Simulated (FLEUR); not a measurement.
## Energy of CuO along an even scaling of the cell

System: CuO (C2/c, 4 atoms in the cell).
Method: Kohn-Sham DFT of a periodic cell, PBE, all-electron, no spin polarisation (FLEUR MaX-R8.1 (later development tree)).

The 7 runs differ only in the geometry, by an even scaling of the cell at fixed fractional positions. The structure derives from an entry of the Crystallography Open Database.

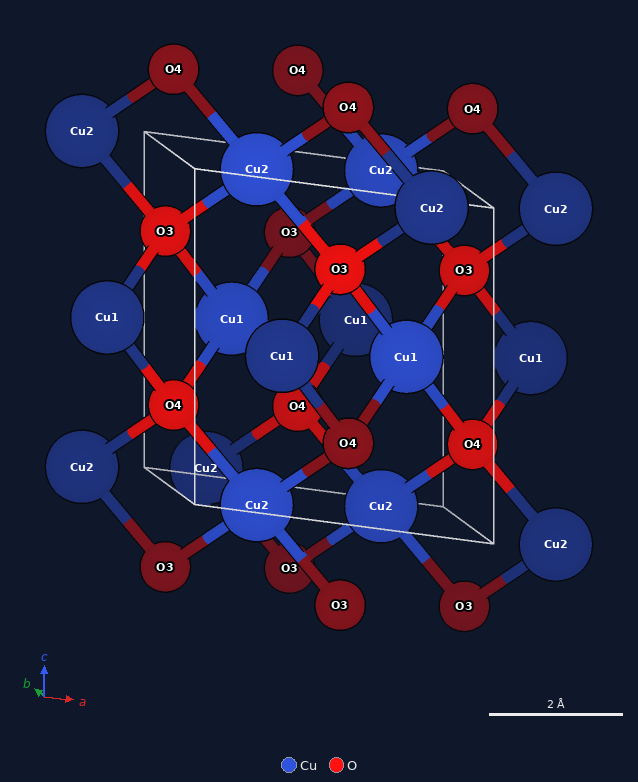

Figure 1. The structure of run 4 (ball-and-stick view of the cell 2 times as large as that of the calculation, set on its symmetry axes, seen slightly off an axis; neighbours outside the cell are drawn fainter; atoms are numbered from 1 in the order of the input).

## Input of run 4
```
<?xml version="1.0" encoding="UTF-8" standalone="no"?>
<fleurInput fleurInputVersion="0.39">
   <comment>
      CuO                                                                                                 
   </comment>
   <calculationSetup>
      <cutoffs Kmax="5.21" Gmax="16.2" GmaxXC="16.2" numbands="0"/>
      <scfLoop itmax="60" minDistance="0.00001" maxIterBroyd="15" imix="Anderson" alpha="0.05" precondParam="0.0" spinf="2.0" sdNocoIR="T"/>
      <coreElectrons ctail="T" frcor="F" kcrel="0" coretail_lmax="0"/>
      <xcFunctional name="pbe" relativisticCorrections="F"/>
      <magnetism jspins="1"/>
      <soc l_soc="F" theta="0.0" phi="0.0" spav="F"/>
      <expertModes spex="0" secvar="F"/>
      <geometryOptimization l_f="T" forcealpha="1.0" forcemix="BFGS" epsdisp="0.0005" epsforce="0.0002"/>
      <ldaU l_linMix="F" mixParam="0.05" spinf="1.0"/>
   </calculationSetup>
   <cell>
      <bzIntegration valenceElectrons="50.0" mode="hist" fermiSmearingEnergy="0.00183747">
         <kPointListSelection listName="default-1"/>
         <!-- k-points included here -->
         <xi:include xmlns:xi="http://www.w3.org/2001/XInclude" href="kpts.xml"> </xi:include>
      </bzIntegration>
      <!-- symmetry operations included here -->
      <xi:include xmlns:xi="http://www.w3.org/2001/XInclude" href="sym.xml"> </xi:include>
      <bulkLattice scale="1.0">
         <bravaisMatrix>
            <row-1>    4.4254551248945093    -3.2338883170279797     0.0000000000000000</row-1>
            <row-2>    4.4254551248945093     3.2338883170279797     0.0000000000000000</row-2>
            <row-3>   -1.6063190350504741     0.0000000000000000     9.5579879299793777</row-3>
         </bravaisMatrix>
      </bulkLattice>
   </cell>
   <atomSpecies>
      <species name="Copper (Cu)" element="Cu" atomicNumber="29">
         <mtSphere radius="1.88" gridPoints="639" logIncrement="0.019"/>
         <atomicCutoffs lmax="8" lnonsphr="6"/>
         <electronConfig flipSpins="F">
            <coreConfig>(1s1/2) (2s1/2) (2p1/2) (2p3/2)</coreConfig>
            <valenceConfig>(3s1/2) (3p1/2) (3p3/2) (4s1/2) (3d3/2) (3d5/2)</valenceConfig>
            <stateOccupation state="(4s1/2)" spinUp="0.500000" spinDown="0.500000"/>
         </electronConfig>
         <energyParameters s="4" p="4" d="3" f="4"/>
         <lo type="SCLO" l="0" n="3" eDeriv="0"/>
         <lo type="SCLO" l="1" n="3" eDeriv="0"/>
         <lo type="SCLO" l="1" n="3" eDeriv="1"/>
         <lo type="SCLO" l="2" n="3" eDeriv="2"/>
         <lo type="SCLO" l="3" n="4" eDeriv="2"/>
      </species>
      <species name="Oxygen (O)" element="O" atomicNumber="8">
         <mtSphere radius="1.43" gridPoints="489" logIncrement="0.022"/>
         <atomicCutoffs lmax="8" lnonsphr="6"/>
         <electronConfig flipSpins="F">
            <coreConfig>(1s1/2)</coreConfig>
            <valenceConfig>(2s1/2) (2p1/2) (2p3/2)</valenceConfig>
            <stateOccupation state="(2p1/2)" spinUp="0.666667" spinDown="0.666667"/>
            <stateOccupation state="(2p3/2)" spinUp="1.333333" spinDown="1.333333"/>
         </electronConfig>
         <energyParameters s="2" p="2" d="3" f="4"/>
         <lo type="SCLO" l="0" n="2" eDeriv="2"/>
         <lo type="SCLO" l="1" n="2" eDeriv="2"/>
         <lo type="SCLO" l="2" n="3" eDeriv="2"/>
      </species>
   </atomSpecies>
   <atomGroups>
      <atomGroup species="Copper (Cu)">
         <relPos label="                   1">1.000/2.000 .0000000000 1.000/2.000</relPos>
         <relPos label="                   2">.0000000000 1.000/2.000 .0000000000</relPos>
         <force calculate="T" relaxXYZ="TTT"/>
      </atomGroup>
      <atomGroup species="Oxygen (O)">
         <relPos label="                   3">.4184000000 -.4184000000 -1.000/4.000</relPos>
         <relPos label="                   4">-.4184000000 .4184000000 1.000/4.000</relPos>
         <force calculate="T" relaxXYZ="TTT"/>
      </atomGroup>
   </atomGroups>
   <output dos="F" band="F" slice="F">
      <checks vchk="F" cdinf="F"/>
      <bandDOS minEnergy="-.5*Htr" maxEnergy="0.5*Htr" sigma="0.015" storeEVData="T"/>
      <vacuumDOS vacdos="F" integ="F" star="F" nstars="0" locx1="0.0" locy1="0.0" locx2="0.0" locy2="0.0" nstm="0" tworkf="0.0"/>
      <unfoldingBand unfoldBand="F" supercellX="1" supercellY="1" supercellZ="1"/>
      <plotting iplot="0" polar="F">
         <plot TwoD="T" vec1="  1.0  0.0  0.0" vec2="  0.0  1.0  0.0" vec3="  0.0  0.0  1.0" zero="  0.0  0.0  0.0" file="plot"/>
      </plotting>
      <chargeDensitySlicing numkpt="0" minEigenval="0.0" maxEigenval="0.0" nnne="0" pallst="F"/>
      <specialOutput eonly="F"/>
      <moessbauerParams electricFieldGradient="T" isomerShift="T" coreHyperfine="T" valenceHyperfine="T"/>
      <magneticCircularDichroism mcd="F" energyLo="-10.0" energyUp="0.0"/>
   </output>
  <!-- We include the file relax.xml here to enable relaxations (see documentation) -->
  <xi:include xmlns:xi="http://www.w3.org/2001/XInclude" href="relax.xml"> <xi:fallback/> </xi:include>
</fleurInput>
```

Command:
```bash
inpgen -f crystal.txt -profile fastHighL; fleur_MPI
```

Lattice vectors (Å) and fractional positions of run 4:
```
   2.341850   -1.711300    0.000000
   2.341850    1.711300    0.000000
  -0.850027    0.000000    5.057869
Cu  0.500000 -0.000000  0.500000
Cu  0.000000  0.500000  0.000000
O   0.418400  0.581600  0.750000
O   0.581600  0.418400  0.250000
```

Run 3 has the same physical settings and fractional positions; its lattice vectors (Å) are:
```
   2.326132   -1.699814    0.000000
   2.326132    1.699814    0.000000
  -0.844322    0.000000    5.023923
```

## Results, with one run withheld

| run | volume per atom (Å³) | free energy per atom, from the lowest run given (meV) |
| --- | --- | --- |
| 1 | 9.527 | 51.36 |
| 2 | 9.730 | 30.41 |
| 3 | 9.932 | ? |
| 4 | 10.135 | 5.63 |
| 5 | 10.338 | 0.72 |
| 6 | 10.540 | 0.00 |
| 7 | 10.743 | 3.13 |

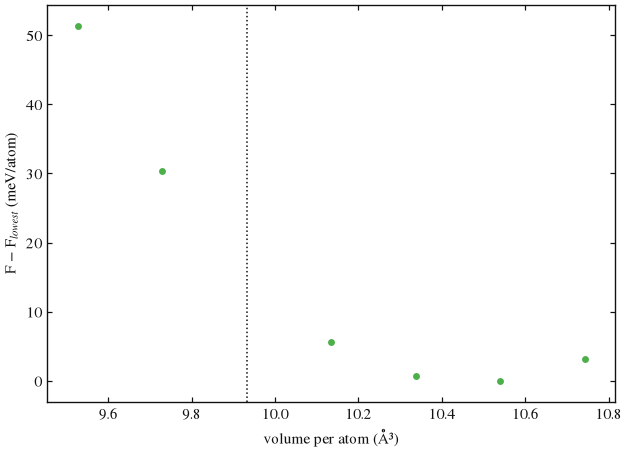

Figure 2. Free energy per atom of the runs given; the dotted line marks run 3.

Fit the runs given and predict run 3.

A cubic polynomial in V^(−2/3) (the Birch–Murnaghan form), fitted to the 6 runs given, misses them by at most 0.04 meV per atom. With x = V^(−2/3) − 0.21326 Å⁻², it reads F = 5.0065 + 2402.4 x + 2.7805e+05 x² + 3.7542e+05 x³ (meV per atom). At run 3 it gives 15.41 meV per atom, and the run itself gives 15.37. The fit has its minimum at 10.473 Å³ per atom, where V d²F/dV² gives 162 GPa. Cell shape and fractional positions are held, so this is the stiffness under even scaling; the relaxed bulk modulus wasn't computed.

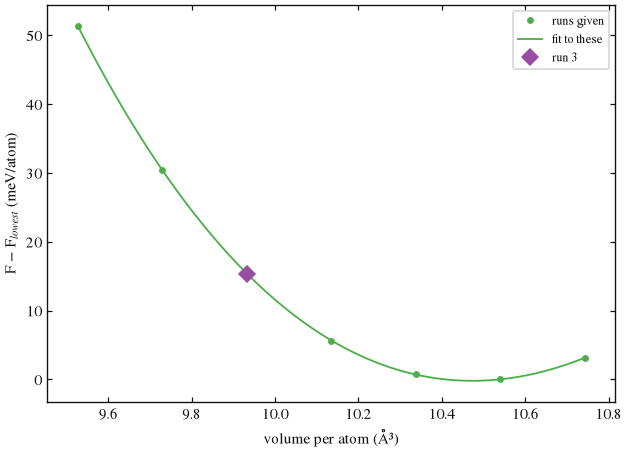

Figure 3. The fit and the withheld run.

## Output (run 3)
```
Welcome to FLEUR        (www.flapw.de)
      MaX-Release 8.1          (www.max-centre.eu)

 ========== k-point set info ==========
 Selected k-point list: default-1
 k-point list type: mesh
 10 x 10 x 5
 Number of k points: 141

 ------------Calculation Setup---------------------------
 Number of MPI-tasks      :            1
 Number of PE/node        :            1
 Number of OMP-threads    :            1
 Most efficient MPI parallelization for:
           1           3          47         141
 Additional eigenvalue parallelization possible
 Number of basis functions:          797
 Approximate size of matrices (H+S) per k-point:         0.009 GB
 --------------------------------------------------------

 Iteration:     1   Distance:      49.17934857 me/bohr^3

 Iteration:     2   Distance:      37.94503113 me/bohr^3

 Iteration:     3   Distance:      16.02925444 me/bohr^3

 Iteration:     4   Distance:      12.70098137 me/bohr^3

 Iteration:     5   Distance:       6.30449269 me/bohr^3

 Iteration:     6   Distance:       3.48414719 me/bohr^3

 Iteration:     7   Distance:       1.13216301 me/bohr^3

 Iteration:     8   Distance:       0.18282425 me/bohr^3

 Iteration:     9   Distance:       0.10349062 me/bohr^3

 Iteration:    10   Distance:       0.01649986 me/bohr^3

 Iteration:    11   Distance:       0.01210871 me/bohr^3

 Iteration:    12   Distance:       0.00156944 me/bohr^3

 Iteration:    13   Distance:       0.00332324 me/bohr^3

 Iteration:    14   Distance:       0.00018784 me/bohr^3

 Iteration:    15   Distance:       0.00008547 me/bohr^3

 Iteration:    16   Distance:       0.00007527 me/bohr^3

 Iteration:    17   Distance:       0.00005301 me/bohr^3

 Iteration:    18   Distance:       0.00002611 me/bohr^3

 Iteration:    19   Distance:       0.00000540 me/bohr^3

 ********************************************************************
 Run finished successfully
 Stop message:
   all done
 ********************************************************************
```

Notes: The run has no spin polarisation, so a magnetic state may lie lower.

Wall-clock times with 4 atoms in the input: PBE equation of state (6 runs), 7.9 to 9.8 min each; PBE single point, 14 min. They ran on one thread of Arm Neoverse V1. This isn't a like-for-like benchmark. The hosts were shared with other jobs, which can slow a run.
